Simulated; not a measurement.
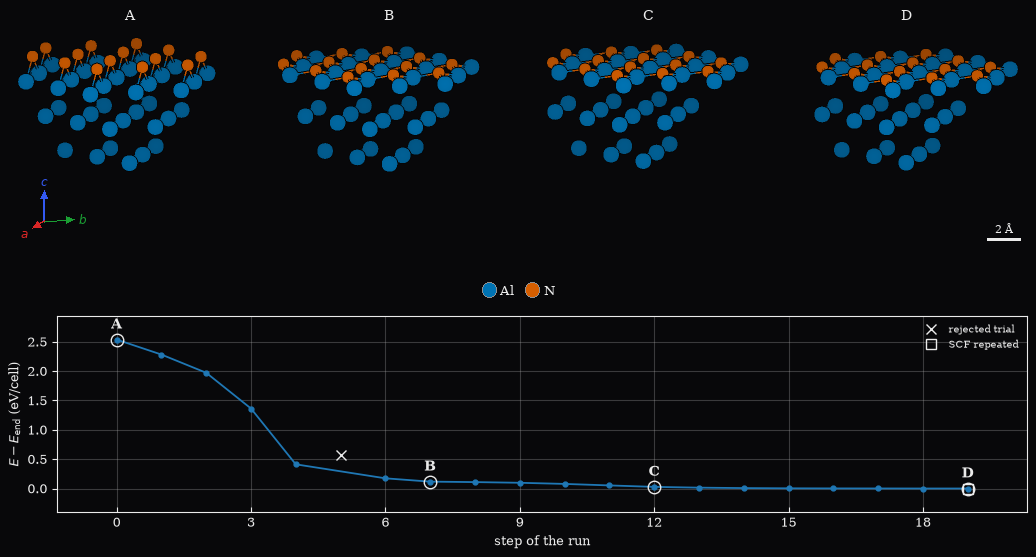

Frames of a constrained relaxation of a slab of composition Al9N (cut from the P6_3/mmc phase), marked on the history of the run. A ball-and-stick model of the atoms within 5.8 Å of the atom that moves most (axes of the 3 × 2 repeat of the cell, outlined in the plane, without the vacuum), seen slightly off an axis.

Case: N put at a bridge Al-Al site. The slab is the (0 0 1) face of Al with N on it. 4 atoms are held fixed.

The calculation used DFT PBEsol, scalar-relativistic, plane waves, PAW.

Input
```yaml
crystal:
  lattice:
    - [2.8362844918, 0.0, 0.0]
    - [-1.4181422459, 2.4562944222, 0.0]
    - [0.0, 0.0, 37.6442989108]
  atoms:
    - { symbol: Al, position: [0.3333333333, 0.6666666667, 0.2257978033] }
    - { symbol: Al, position: [0.0, 0.0, 0.2877072406] }
    - { symbol: Al, position: [0.6666666667, 0.3333333333, 0.3496166779] }
    - { symbol: Al, position: [0.0, 0.0, 0.4115261153] }
    - { symbol: Al, position: [0.3333333333, 0.6666666667, 0.4729161237] }
    - { symbol: Al, position: [0.0, 0.0, 0.5342805556] }
    - { symbol: Al, position: [0.6666666667, 0.3333333333, 0.5966221375] }
    - { symbol: Al, position: [0.0, 0.0, 0.6583877038] }
    - { symbol: Al, position: [0.3333333333, 0.6666666667, 0.7209215701] }
    - { symbol: "N", position: [-0.1666666667, -0.3333333333, 0.7554553517] }
basis:
  ecutwfc: 420
kpoints:
  mp_grid: { grid: [12, 12, 1] }
hamiltonian:
  xc: pbesol
scf:
  occupations: { method: gaussian, width: 0.1 }
output:
  forces: true
  eigenvalues: true
relax:
  adjacent_minimum: "off"
  f_tol: 0.03
  max_steps: 70
  constraints: [{ sites: [0, 1, 2, 3] }]
efield:
  axis: 3
  dipole_correction: true
  ramp_width: 0.04
```

Run as
```bash
dft run input.yaml --threads 1 --pin off --max-ram 2560MiB --backend cpu --events-out ev --progress --plain --runs-dir out
```

> Describe the path.

After 17 accepted moves (19 points after the start) the energy has fallen by 2.537 eV per cell of the calculation. Largest force component left free by the constraints: 2.8 eV/Å at the start, 0.011 eV/Å at the end. The line search rejected the trial step at point 5 of the run, counted from 0. 1 step only repeated the SCF at the same geometry. The largest move is that of Al9, 1.65 Å at 78° to the normal (+c side). Largest moves by element: Al 1.65 Å, N 1.01 Å. The lattice vectors keep their values. Near-neighbour distances that change, for instance: Al9–N10 2.779 → 1.672 Å, Al9–N10 (another image) 1.924 → 1.672 Å. New near contacts form: Al9–N10 (2.78 → 1.67 Å). Bond angles that change, for instance: Al9–N10–Al9 95.0° → 116.1°, N10–Al9–N10 95.0° → 116.1°. The run took 5.6 min on 1 thread of Intel(R) Xeon(R) 6975P-C (Granite Rapids) (shared host), peak memory 0.61 GiB. From step 0 to 7: N10 moves most (0.72 Å), energy −2.420 eV per cell of the calculation. From step 7 to 12: Al and N atoms move most (0.68 Å), energy −89.2 meV per cell of the calculation. From step 12 to 19: Al and N atoms move most (0.70 Å), energy −27.7 meV per cell of the calculation.

Limits of the set-up: the periodic images lie only 2.8 Å apart, so the values are limited by the cell's size.
